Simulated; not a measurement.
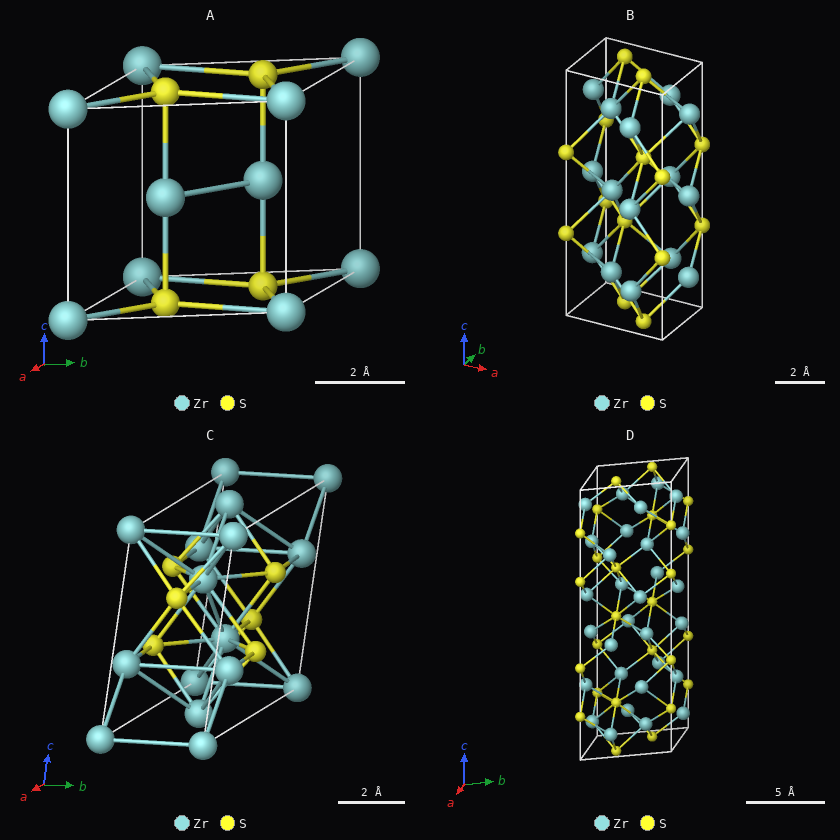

Four structures of Zr3S2, each relaxed to rest (conventional cells in solid outline, small ones repeated, each panel with its own scale). Method: DFT PBE, scalar-relativistic, plane waves, PAW, without spin polarisation.

> Name the structure in each panel.

A: 5 atoms a cell on a primitive hexagonal lattice, P6/mmm; B: 15 atoms a cell on a rhombohedral (trigonal R) lattice, R32; C: 10 atoms a cell on a base-centred monoclinic lattice, C2/m; D: 30 atoms a cell on a rhombohedral (trigonal R) lattice, R-3c.

> Which of these is lowest in energy, and how far above it do the others lie?

D, then B (+106 meV/atom), C (+131 meV/atom) and A (+679 meV/atom), energies at zero smearing.

> Collect the results in a table.

| panel | structure | E − E(lowest) (meV/atom) | volume (Å³/atom) | gap (eV) |
| --- | --- | --- | --- | --- |
| D | R-3c | 0 | 19.8 | metal |
| B | R32 | 106 | 20.2 | metal |
| C | C2/m | 131 | 19.0 | metal |
| A | P6/mmm | 679 | 21.0 | metal |

Some of these may be structure types tried for this composition rather than known phases, and the most stable form need not be among them. Gaps are taken on the k-mesh, the band path or extra points of each run.

Run times: 4 timed runs behind this (PBE cell relaxation; inputs of 5 to 10 atoms) needed 61 s to 3.5 min of wall time each, on one thread of various Intel Xeon processors. Launch command: `dft run input.yaml --threads 1 --pin off --max-ram 2560MiB --backend cpu --events-out ev --progress --plain --runs-dir out`. The hosts were shared with other jobs. The program was a development build.
